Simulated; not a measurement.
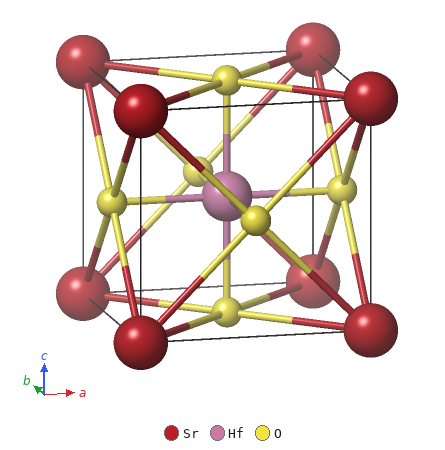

Drawn in the ball-and-stick manner and seen slightly off an axis. Atoms at the boundary of the conventional unit cell (the box) are drawn once for each face, edge or corner they touch. Cell: a = 4.11 Å, b = 4.11 Å, c = 4.11 Å, α = 90.00°, β = 90.00°, γ = 90.00°.

The structure is a structure as deposited in the Crystallography Open Database, scaled to 103.0 % of the listed volume; no relaxation was done. It was run through an electronic-structure code as a DFT input.

### Notes on the structure:

The formula is SrHfO₃. It is primitive cubic, space group Pm-3m (No. 221). Among the common structure types it is cubic perovskite. There are 5 atoms in the cell: 1 Sr, 1 Hf, 3 O. Each Sr is bonded to twelve O in a cuboctahedral arrangement at about 2.9 Å. Hf is linked to six O in an octahedral arrangement at about 2.1 Å. About every O there are four Sr and two Hf in a distorted octahedral arrangement (about 2.9 Å to Sr, 2.1 Å to Hf). The bonds build a three-dimensional framework.

Run with DFT, PAW plane waves, r2SCAN and these settings: a kinetic-energy cutoff of 500 eV, 6×6×6 k-mesh, Fermi-Dirac smearing of 0.1 eV, no spin polarisation.

### Predict the gap.

An insulator at this level, with a gap of 4.39 eV on the k-mesh.

### What net charge does each kind of atom have (Bader)?

Sr +1.64 e; Hf +2.68 e; O -1.44 e.

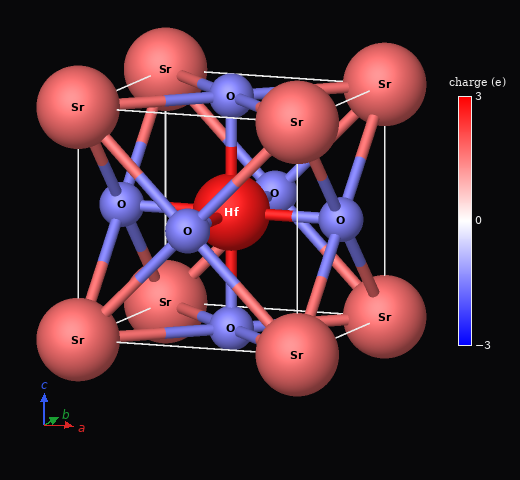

The atoms coloured by those charges. The run's cell of 5 atoms is drawn.

### Is this an equilibrium geometry for the method given?

No. All forces vanish to within 0.01 eV/Å. The pressure is 1.2 GPa, so the cell would expand.

Run time: the run behind this (5 atoms in its input) took 39 s of wall time on one thread (processor not recorded). The program was a development build.
